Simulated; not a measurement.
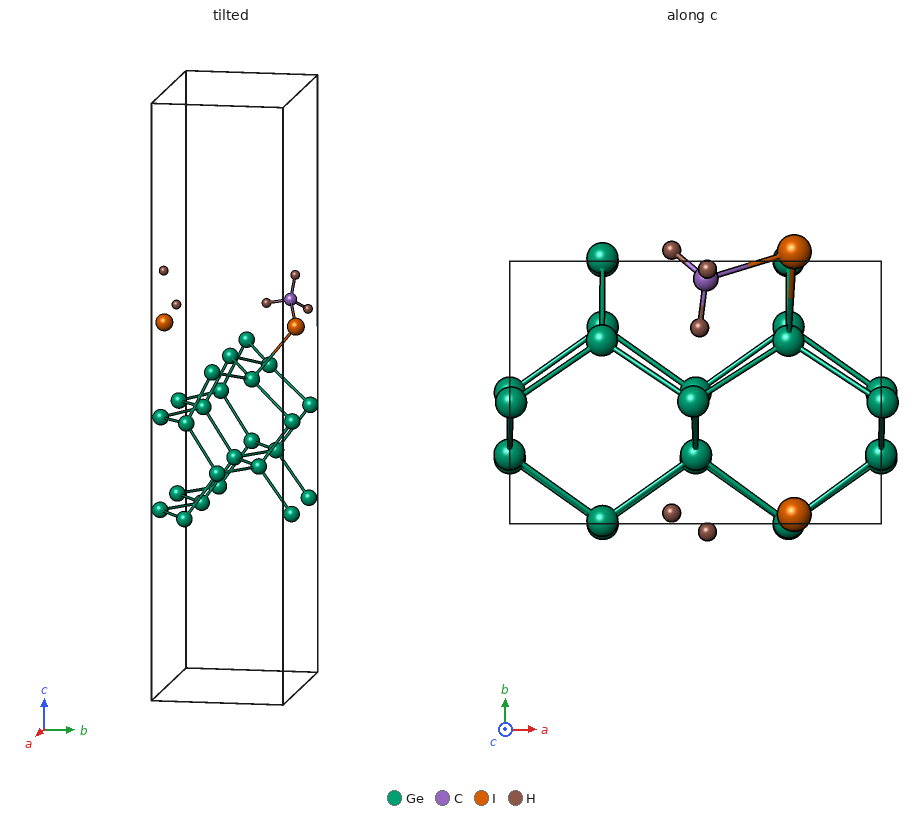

Ball-and-stick representation of a periodic structure, projected slightly off an axis and along the c axis. The simulation cell is outlined; an atom on or near a face, edge or corner is repeated at each equivalent position. Cell: a = 8.060 Å, b = 5.699 Å, c = 25.853 Å, α = 90.00°, β = 90.00°, γ = 90.00°.

- Its composition is Ge16H3C I.
- The cell comprises 1 formula unit: 16 Ge, 3 H, 1 C, 1 I.

Origin of the cell: a structure based on an entry of the Crystallography Open Database, from which, or from its relaxed cell, a slab was cut and an adsorbate added. The atoms were relaxed in a fixed cell with the program, DFT PBE+D3(BJ), scalar-relativistic, plane waves, PAW, but for eight held in place.

The PBE+D3(BJ) relaxation behind this (21 atoms in its input) needed 16 min on 4 threads of Arm Neoverse V1, with a peak memory of 3.9 GiB. The host was shared with other jobs. The program was a development build.
